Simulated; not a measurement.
Input of the run:

```
crystal:
  lattice:
    - [4.02808377, 0.0, 0.0]
    - [0.0, 4.02808377, 0.0]
    - [0.0, 0.0, 4.02808377]
  atoms:
    - { symbol: Pb, position: [0.0, 0.0, 0.0] }
    - { symbol: Ti, position: [0.5, 0.5, 0.5] }
    - { symbol: O, position: [0.0, 0.5, 0.5] }
    - { symbol: O, position: [0.5, 0.0, 0.5] }
    - { symbol: O, position: [0.5, 0.5, 0.0] }
  symmetry: { tolerance: 0.0003 }
kpoints:
  mp_grid: { grid: [6, 6, 6], shift: [0, 0, 0] }
  band_path:
    path:
      - [0.0, 0.0, 0.0]
      - [0.0, 0.5, 0.0]
      - [0.5, 0.5, 0.0]
      - [0.0, 0.0, 0.0]
      - [0.5, 0.5, 0.5]
      - [0.0, 0.5, 0.0]
      - [0.5, 0.5, 0.5]
      - [0.5, 0.5, 0.0]
    npoints: 8
magnetization:
  spin_polarized: false
scf:
  occupations: { method: fermi_dirac, width: 0.0566 }
  lower_state_search: "off"
  max_iter: 200
hamiltonian:
  pseudopotentials: { kind: paw }
  xc: pbe
basis:
  ecutwfc: 420
  fft_grid_basis: typed
output:
  forces: true
  stress: true
  eigenvalues: true
  bader: true
  populations: true
  elf: true
  write_potential: true
  volumetric_format: npy
  dos:
    e_range: [-12, 8]
    de: 0.05
    projected: { site_lists: { O: [O], Pb: [Pb], Ti: [Ti] } }
checkpoint:
  read: saved_state
```

What will the band structure and density of states look like? The path is Γ–X–M–Γ–R–X–R–M.

The bands leave a gap. The gap along this path is 1.70 eV, from the valence-band top at X to the conduction-band bottom at Γ; the smallest direct gap, at X, is only slightly larger at 1.70 eV. The top valence level at X is a single band, not degenerate (spin aside). The top valence band spans 1.0 eV and the lowest conduction band 1.8 eV. The direct gaps are 3.35 eV at M, 2.50 eV at Γ and 1.70 eV at X.

The cell is at −7 GPa in this functional. Spin-orbit coupling is left out, which matters for Pb.

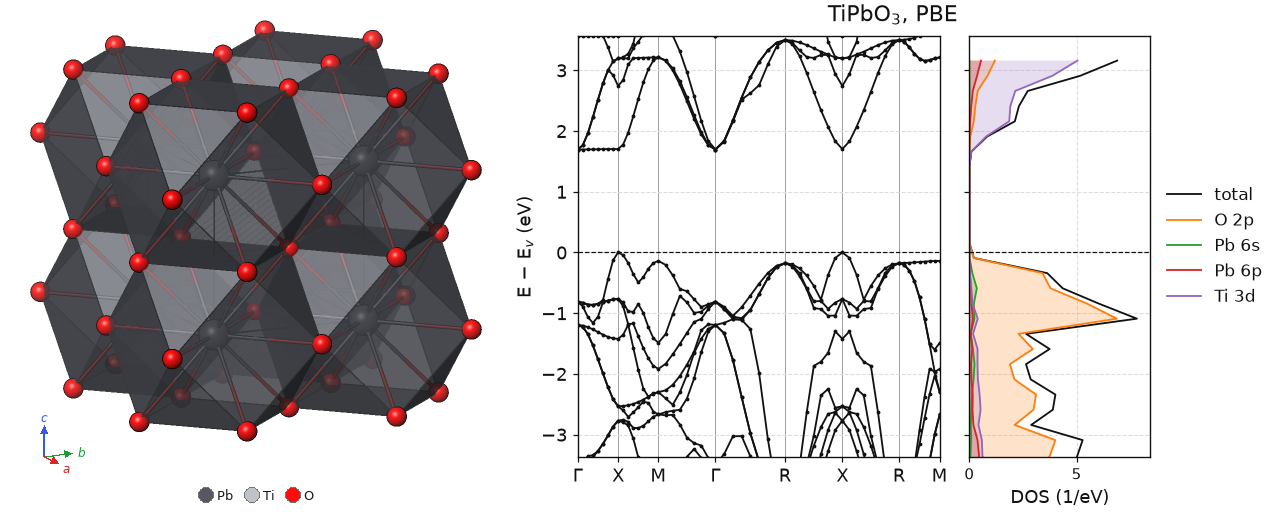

Band structure and density of states, beside the structure. Energies are counted from the top of the valence band. The path runs straight from each named point to the next. The partial curves are projected on Löwdin-orthogonalised atomic shells.

Source: calculation with the program.

The run behind this (5 atoms in its input) took 30 s of wall time on one thread (processor not recorded). The program was a development build.
